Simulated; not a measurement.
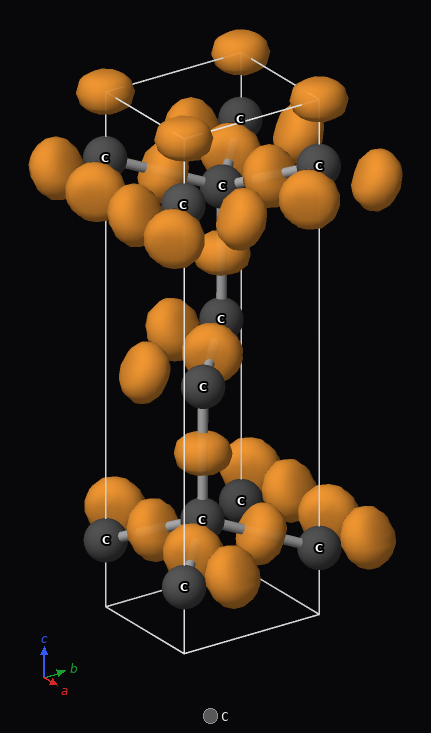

*C. Isosurface of the electron localisation function at 0.85 (orange), seen slightly off an axis. Only the valence region is drawn (cores and ρ < 0.01 e/Å³ removed). Sticks mark near contacts.*

Space group C2/m (the run itself found P-1); changed on purpose from its base cell (atoms moved at random by about 0.05 A); not relaxed (largest force 1.7 eV/Å); computed pressure about 3 GPa in this cell.

Level of theory: Kohn-Sham DFT of a periodic cell, PBE, built-in PAW.

Core electrons are frozen (PAW), and the valence fields are smoothed inside the atomic spheres.

```
C
1.0
     1.78337    0.00000   -1.78337
    -1.78337    1.78337    0.00000
     3.56674    3.56674    3.56674
C
6
Direct
  0.00000 0.00000 0.12925
  0.66667 0.33333 0.46258
  0.33333 0.66667 0.79591
  0.66394 0.32995 0.20474
  0.33061 0.66329 0.53807
  0.99728 0.99662 0.87141
```

### Describe the localisation domains.

At this value the surface marks out twelve regions between bonded C–C atoms (shared pairs), counted in one cell of 6 atoms. Any copies at cell faces, edges or corners count once. Profiles from the grid: C–C (1.52 Å): the ELF peaks at about 0.95 between the atoms; a covalent bond. C–C (1.59 Å): the ELF peaks at about 0.95 between the atoms; a shared electron pair.

### Does the calculation make it a metal, or give it a gap?

It is gapped, with a Kohn–Sham gap of 3.2 eV on the k-point mesh (the band edges may lie off the mesh, which would make the gap smaller).

Timing: a run of the PBE single point behind this (2 atoms in its input) took 7.7 s on one thread of Intel Xeon at 2.3 GHz, with a peak memory of 0.42 GiB. Launch command: `dft run input.yaml --threads 1 --pin off --max-ram 3584MiB --backend cpu --events-out ev --progress --plain --runs-dir out`. The host was shared with other jobs. The program was a development build.
